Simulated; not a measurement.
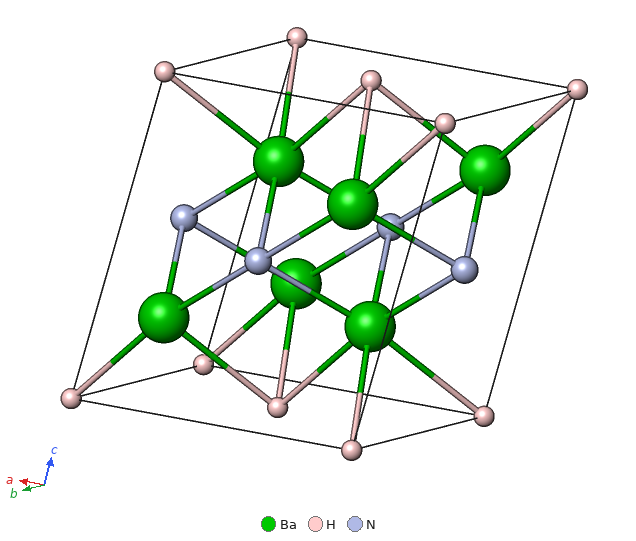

Ball-and-stick representation of a periodic structure, projected from a general direction. One conventional unit cell is framed, with atoms on its boundary repeated.

Edges and angles: a = 7.21 Å, b = 4.01 Å, c = 7.31 Å, α = 90.00°, β = 109.18°, γ = 90.00°.

Count the atoms and give the formula.

Answer. Ba2HN. The cell holds 4 Ba, 2 H, 2 N, counting shared atoms by their share.

Describe the coordination of Ba.

Answer. Each Ba has three H and three N in a distorted octahedral arrangement (about 3.1 Å to H, 2.8 Å to N).

Does the bonding give isolated units, chains, sheets or a framework?

Answer. The bonds build a three-dimensional framework.

The initial geometry was a structure based on an entry of the Crystallography Open Database. The cell was then strained or its atoms displaced on purpose. A calculation with the program used it as input.

Cost: the HSE06 single point behind this (4 atoms in its input) took 3.4 min of wall time on 4 threads of Arm Neoverse V2, with a peak memory of 3.8 GiB. The host was shared, and the program was a development build.
